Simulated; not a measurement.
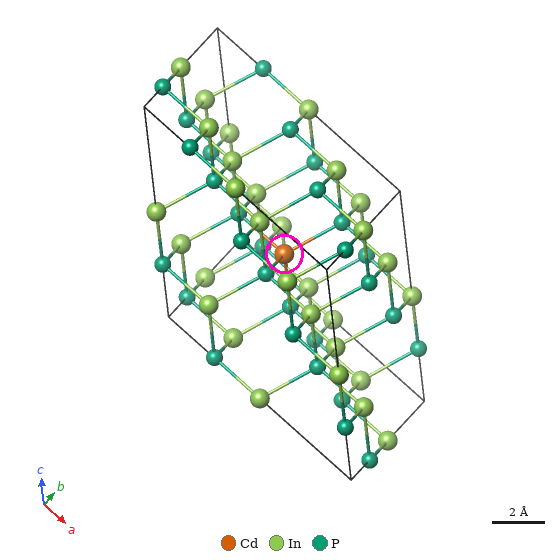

The image is a ball-and-stick drawing of a crystal, viewed slightly off an axis. Lines trace the edges of the supercell. The host is InP, in a cell of 32 sites, and the cell carries a charge of -1. A ring marks the defect's site.

Q: Describe the defect.

A: Cadmium on an indium site (a substitutional impurity). It is bonded to four P in a tetrahedral arrangement at about 2.6 Å.

The atoms were relaxed in the host's cell with DFT PBE, scalar-relativistic, plane waves, PAW.

Timing: a run of the PBE relaxation behind this (32 atoms in its input) needed 48 s (wall time) on 4 threads of Arm Neoverse V1, with a peak memory of 1.8 GiB. The machine was shared, so the time is rough. The program was a development build.
